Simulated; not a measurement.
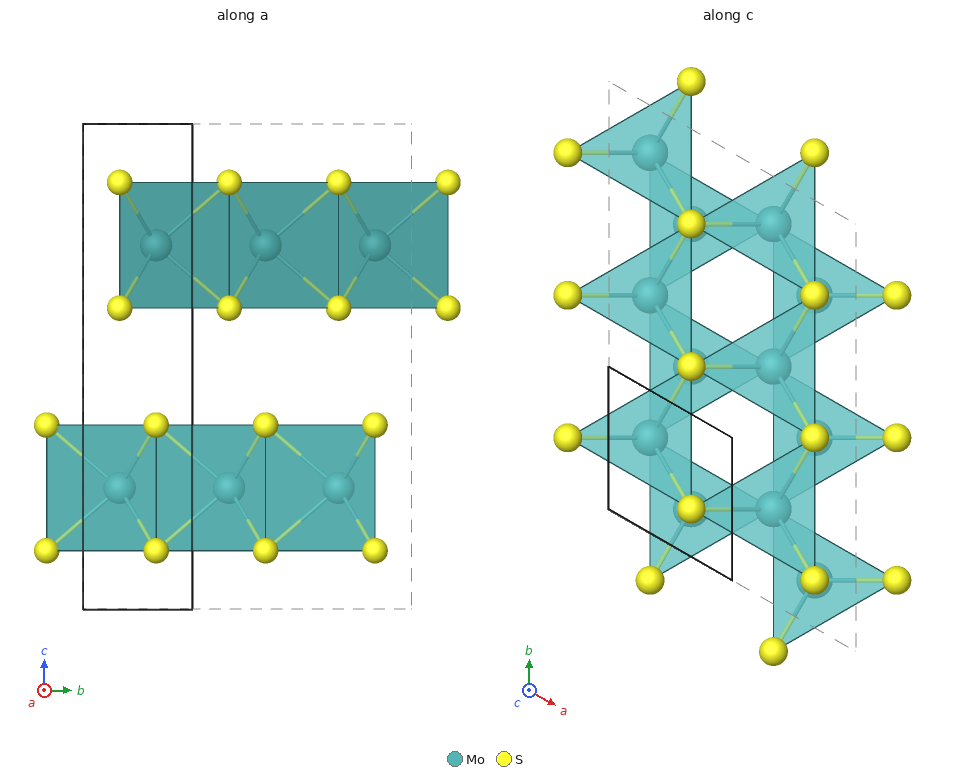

This polyhedral model is shown along the a axis and along the c axis. Shown are 2×3×1 repeats of the conventional unit cell, one of them outlined in solid lines. Some atoms of the next cells are drawn as well.

MoS2, space group P6_3/mmc (No. 194), a = 3.15 Å, b = 3.15 Å, c = 12.09 Å, α = 90.00°, β = 90.00°, γ = 120.00°.

Calculation details: DFT PBE+D3(BJ), scalar-relativistic, plane waves, PAW; an energy cutoff of 420 eV, a 12×12×2 k-point grid, Gaussian smearing of 0.02 eV, no spin polarisation.

Metal or not?

Answer. A semiconductor at this level, with a gap of 0.79 eV on the k-mesh (the true edges may lie between mesh points, so the gap can be somewhat smaller).

The starting point was a structure listed in the Materials Project. The picture shows the end point of a geometry optimisation with DFT PBE+D3(BJ), scalar-relativistic, plane waves, PAW.

Cost: a run of the PBE+D3(BJ) cell relaxation behind this (6 atoms in its input) needed 3.8 min of wall time on one thread of AMD EPYC 9R45 (Zen 5). The host was shared with other jobs. The program was a development build.
